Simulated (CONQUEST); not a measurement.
## Energy of CdTe along an even scaling of the cell

System: CdTe (8 atoms in the cell).
Method: Kohn-Sham DFT of a periodic cell, PBEsol, PseudoDojo NC PBEsol, no spin polarisation (CONQUEST 1.3).

The 7 runs differ only in the geometry, by an even scaling of the cell at fixed fractional positions. The structure derives from a Materials Project entry.

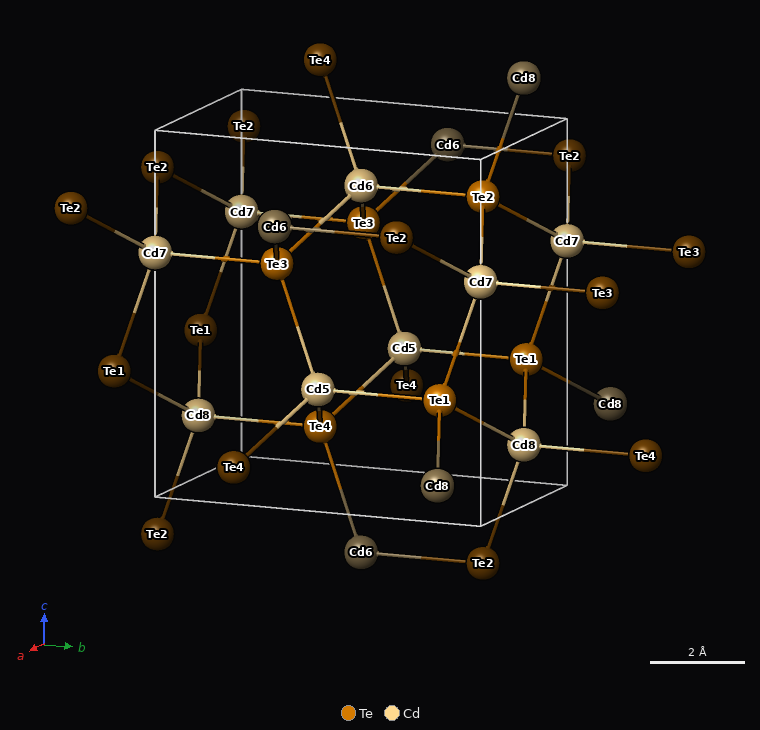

Figure 1. The structure of run 4 (ball-and-stick view of the cell of the calculation, seen slightly off an axis; neighbours outside the cell are drawn fainter; atoms are numbered from 1 in the order of the input). An atom can appear more than once, as a periodic image.

## Input of run 4
```
IO.Title CdTe
IO.Coordinates coords.dat
IO.FractionalAtomicCoords T
IO.Iprint 2
IO.Iprint_init 1
General.NumberOfSpecies 2
General.PseudopotentialType hamann
AtomMove.TypeOfRun static
AtomMove.FullStress T
Grid.PointsAlongX 48
Grid.PointsAlongY 72
Grid.PointsAlongZ 80
DM.SolutionMethod diagon
Diag.MPMesh T
Diag.GammaCentred T
Diag.MPMeshX 6
Diag.MPMeshY 4
Diag.MPMeshZ 4
Diag.kT 0.00183747
minE.SCTolerance 1e-6
SC.MaxIters 100
IO.AtomChargeOutput T
%block ChemicalSpeciesLabel
1 127.600 Te
2 112.410 Cd
%endblock
```

Command:
```bash
OMP_NUM_THREADS=1 Conquest
```

Lattice vectors (Å) and fractional positions of run 4:
```
   4.633267    0.000000    0.000000
   0.000000    7.602432    0.000000
   0.000000    0.000000    8.025054
Te  0.000000  0.874635  0.333333
Te  0.500000  0.874635  0.833333
Te  0.000000  0.374635  0.666667
Te  0.500000  0.374635  0.166667
Cd  0.000000  0.500365  0.333333
Cd  0.500000  0.500365  0.833333
Cd  0.000000  0.000365  0.666667
Cd  0.500000  0.000365  0.166667
```

Run 5 has the same physical settings and fractional positions; its lattice vectors (Å) are:
```
   4.663952    0.000000    0.000000
   0.000000    7.652781    0.000000
   0.000000    0.000000    8.078202
```

## Results, with one run withheld

| run | volume per atom (Å³) | free energy per atom, from the lowest run given (meV) | pressure (GPa) | gap on the mesh (eV) |
| --- | --- | --- | --- | --- |
| 1 | 33.214 | 7.98 | 1.89 | 1.01 |
| 2 | 33.921 | 1.93 | 0.85 | 0.93 |
| 3 | 34.628 | 0.00 | 0.03 | 0.86 |
| 4 | 35.334 | 1.49 | −0.71 | 0.79 |
| 5 | 36.041 | ? | ? | ? |
| 6 | 36.748 | 13.84 | −2.08 | 0.66 |
| 7 | 37.454 | 24.35 | −2.65 | 0.59 |

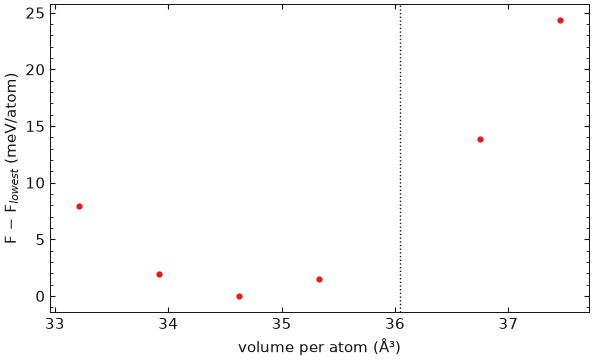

Figure 2. Free energy per atom of the runs given; the dotted line marks run 5.

Estimate the energy of run 5 from the others.

A cubic polynomial in V^(−2/3) (the Birch–Murnaghan form), fitted to the 6 runs given, misses them by at most 0.08 meV per atom. With x = V^(−2/3) − 0.09317 Å⁻², it reads F = 0.77869 − 1897.2 x + 1.089e+06 x² − 3.6502e+06 x³ (meV per atom). At run 5 it gives 6.19 meV per atom, and the run itself gives 6.19. The slope of the fit gives a pressure −dF/dV of −1.42 GPa there, and the run prints −1.40 GPa. The fit has its minimum at 34.673 Å³ per atom, where V d²F/dV² gives 39.2 GPa. Cell shape and fractional positions are held, so this is the stiffness under even scaling; the relaxed bulk modulus wasn't computed. The gap on the mesh goes, without turning, from 1.01 eV in run 1 to 0.59 eV in run 7; run 5 has 0.72 eV. These are gaps of this functional on this mesh, which can miss the band edges; they aren't the measured gap.

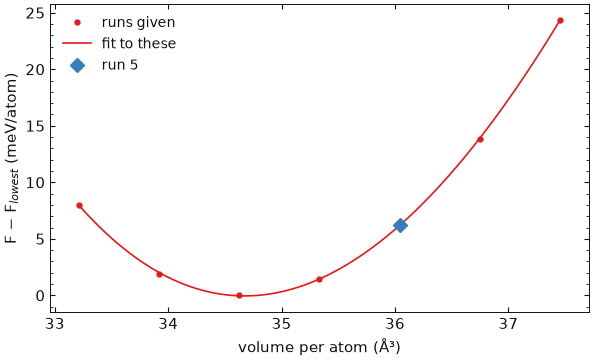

Figure 3. The fit and the withheld run.

## Some lines of the output (run 5)
```
[...]
          DFT Total Energy                 :     -1119.517019012448827 Ha
          Free Energy (E-TS)               :     -1119.570573825294787 Ha
          DFT Total Energy                 :     -1119.566649746887833 Ha
          Free Energy (E-TS)               :     -1119.568601437096049 Ha
          DFT Total Energy                 :     -1119.568292504305646 Ha
          Free Energy (E-TS)               :     -1119.568348778806467 Ha
          DFT Total Energy                 :     -1119.568343371737683 Ha
          Free Energy (E-TS)               :     -1119.568346051396475 Ha
          DFT Total Energy                 :     -1119.568345079065239 Ha
          Free Energy (E-TS)               :     -1119.568345838754794 Ha
          DFT Total Energy                 :     -1119.568345089586273 Ha
      | Free Energy as E-TS      =     -1119.568345838754794 Ha
      |* DFT total energy        =     -1119.568345089586273 Ha
    force: Average pressure:     -1.40013615 GPa
```

Notes: With a small basis of atomic orbitals these values can differ much from converged plane-wave results.

Run times: 7 timed runs behind this (PBEsol equation of state) needed 46 to 48 s of wall time each (median 48 s), on one thread of Intel Xeon 6975P-C (Granite Rapids). The hosts were shared with other jobs.
